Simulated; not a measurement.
# Co: what the fields show

```xyz
2
Lattice="2.5205 0.0000 0.0000 -1.2602 2.1828 0.0000 0.0000 0.0000 4.1000" Properties=species:S:1:pos:R:3 pbc="T T T"
Co    1.2603    0.7276    3.0750
Co    0.0000    1.4552    1.0250
```

Space group P6₃/mmc; a cell that goes back to a database of computed crystals (as listed there, or changed since), not necessarily the ambient phase; computed pressure about −24 GPa in this cell; spin-polarised.

Level of theory: Kohn-Sham DFT of a periodic cell, LDA, built-in PAW.

In a PAW calculation such maps are meaningful between the atoms, not at the nuclei.

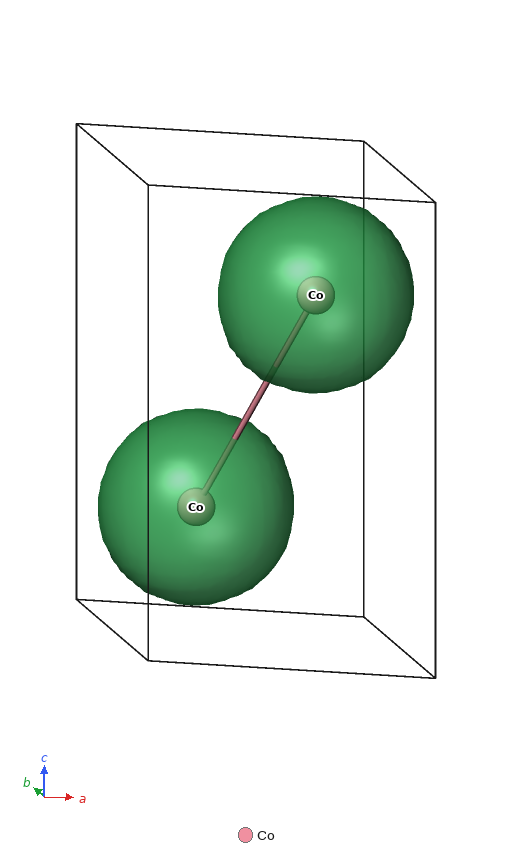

Figure 1. Isosurface of the spin density at +0.1 e/Å³ (green), seen slightly off an axis. Sticks mark near contacts.

Question: Describe the spin distribution.

Answer: The largest spin moments sit on Co: +1.7 μB (×2) in one cell of 2 atoms: parallel moments (a ferromagnetic arrangement) in this solution. The cell of the calculation (2 atoms) carries 3.2 μB of net spin moment.

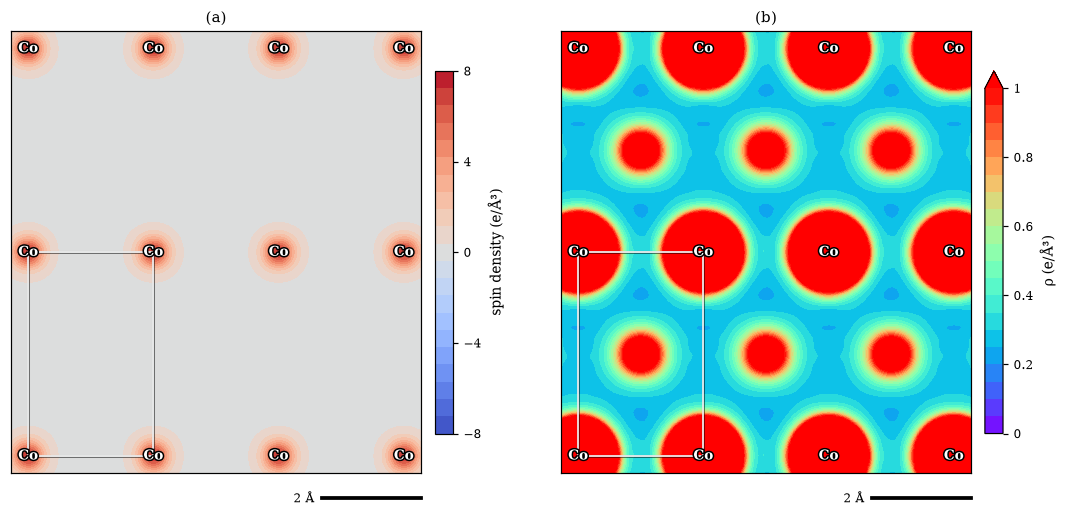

Figure 2. (a) magnetisation density (up minus down); (b) valence charge density (pseudo) on the (010) plane of the conventional cell.

Question: What does the map show?

Answer:
- Atoms in the plane: Co.
- Atoms just off the plane (Co, 0.7 Å away) can leave unmarked features too.
- Co–Co (2.52 Å): the density is about 0.34 e/Å³ at the midpoint.
- Between the atoms the lowest density in this plane is 0.24 e/Å³.

Question: Does the calculation give a band gap?

Answer: It is gapless in this calculation (a metal or semimetal).

Cost: the LDA single point behind this (2 atoms in its input) needed 6.4 s (wall time) on 2 threads of Arm Neoverse N1, with a peak memory of 0.34 GiB. Command: `dft run input.yaml --threads 2 --pin off --max-ram 5120MiB --backend cpu --events-out ev --progress --plain --runs-dir out`. The host was shared with other jobs. The program was a development build.
